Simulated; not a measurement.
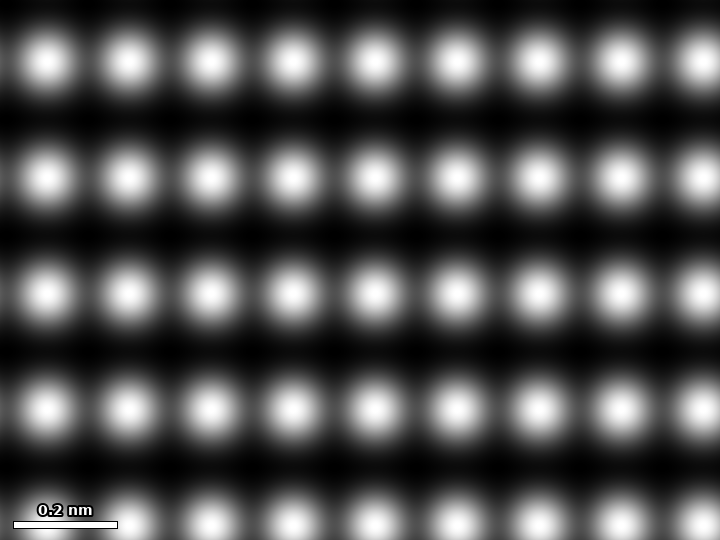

Z-contrast image of Al (Im-3m, No. 229). The image is simulated as a sum over atoms of Z^1.8, blurred by a 0.91 Å probe (no channelling). The probe carries 15 % of its weight in a tail 2.5 times as wide. The display is stretched by a gamma of 0.8; percentages refer to the linear signal. Structure used: the end point of a relaxation with the program, DFT r2SCAN, scalar-relativistic, plane waves, PAW.

Space group Im-3m (No. 229). a = 3.189 Å, b = 3.189 Å, c = 3.189 Å, α = 90.00°, β = 90.00°, γ = 90.00°
```
atom  site  symmetry       x       y       z
  Al    2a      m-3m  0.0000  0.0000  0.0000
```

Q: Which beam direction gives this image, [211], [110], [221] or [001]? (Directions equivalent by symmetry count as one.)

A: [110]. The projected cells are 0.92 × 2.26 Å, 90° for [211]; 1.59 × 2.26 Å, 90° for [110]; 0.75 × 2.26 Å, 90° for [221]; 2.26 × 2.26 Å, 90° for [001], and the image repeats as the [110] one does.

The r2SCAN cell relaxation behind this took 25 s of wall time on one thread (processor not recorded). The program was a development build.
